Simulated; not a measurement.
# CeAg$_{2}$Ge$_{2}$: what the fields show

```cif
data_structure
_symmetry_space_group_name_H-M 'P 1'
_symmetry_Int_Tables_number 1
_cell_length_a 4.3000
_cell_length_b 4.3000
_cell_length_c 6.2758
_cell_angle_alpha 110.035
_cell_angle_beta 110.035
_cell_angle_gamma 90.000
_cell_volume 101.51
loop_
_atom_site_label
_atom_site_type_symbol
_atom_site_fract_x
_atom_site_fract_y
_atom_site_fract_z
_atom_site_occupancy
Ce1 Ce 0.99026 0.01145 0.99591 1
Ag1 Ag 0.26244 0.76048 0.51088 1
Ag2 Ag 0.73491 0.24009 0.50186 1
Ge1 Ge 0.62197 0.61418 0.24221 1
Ge2 Ge 0.37777 0.38280 0.75637 1
```

Space group P1; changed on purpose from its base cell (atoms moved at random by about 0.05 A); the SCF solution may not be the lowest one; no Hubbard U on the f states and no spin–orbit coupling; spin-polarised.

Computed with an electronic-structure code, Kohn-Sham DFT of a periodic cell, PBEsol, built-in PAW.

In a PAW calculation such maps are meaningful between the atoms, not at the nuclei.

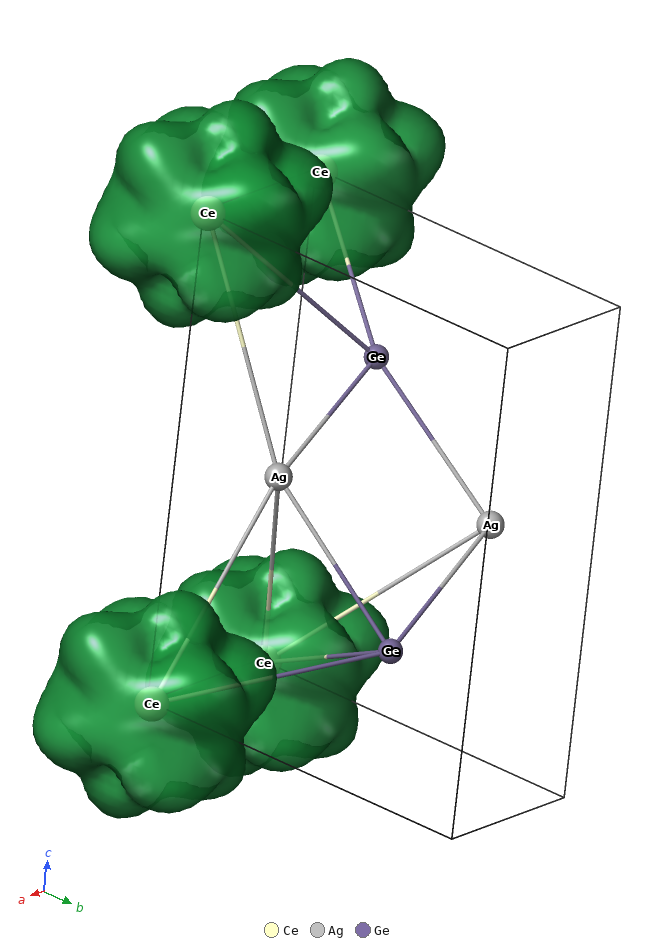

Figure 1. Isosurface of the magnetisation density (up minus down) at +0.005 e/Å³ (green), seen slightly off an axis. Sticks mark near contacts.

**Describe the spin distribution.**

The spin density sits on Ce: +0.8 μB in one cell of 5 atoms: parallel moments, as they must be, since the calculation's own cell holds one magnetic site. The cell of the calculation (5 atoms) carries 0.8 μB of net spin moment.

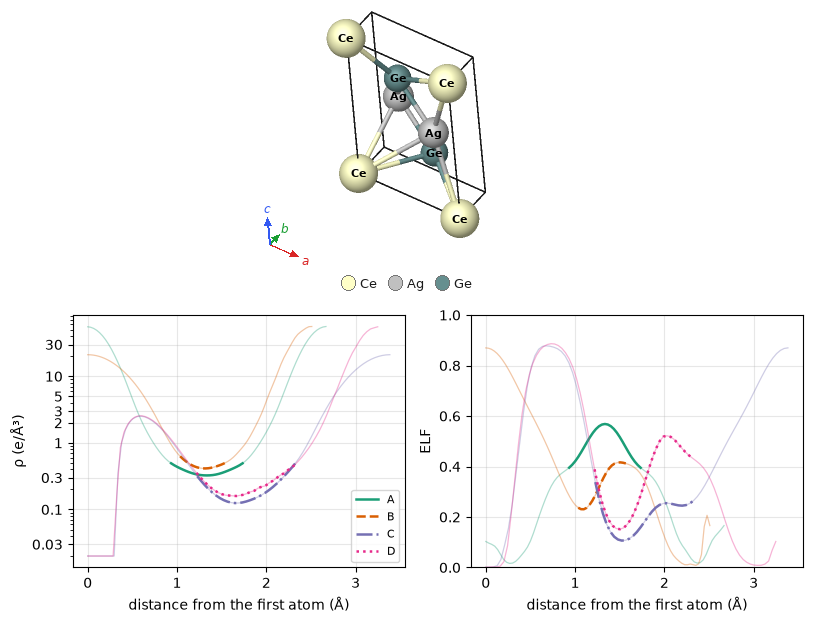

Figure 2. Valence pseudo-density and ELF along straight lines between neighbouring atoms. Thin, pale parts lie inside the atomic spheres. The structure is drawn too.

**Which curve belongs to which contact (Ag–Ge, Ce–Ag, Ce–Ge and Ge–Ge)? The first atom named is at distance zero.**

Curve A: Ge–Ge (2.67 Å): ρ is about 0.32 e/Å³ halfway; the ELF reaches about 0.55 near the midpoint. Curve B: Ag–Ge (2.51 Å): ρ is about 0.42 e/Å³ halfway; the ELF is about 0.30 at the midpoint: no localised pair shows between them. Curve C: Ce–Ag (3.38 Å): ρ is about 0.13 e/Å³ halfway; the ELF is about 0.15 at the midpoint (no shared electron pair shows on this line). Curve D: Ce–Ge (3.25 Å): ρ at the midpoint is about 0.16 e/Å³; the ELF peaks at about 0.50 in the valence shell of Ge, 1.2 Å from its nucleus, and drops to about 0.15 between the two atoms (no localised pair shows between them).

The PBEsol single point behind this (5 atoms in its input) took 6.1 min of wall time on 2 threads of Arm Neoverse V2, with a peak memory of 2.3 GiB. Launch command: `dft run input.yaml --threads 2 --pin off --max-ram 5632MiB --backend cpu --events-out ev --progress --plain --runs-dir out`. The host was shared, and the program was a development build.
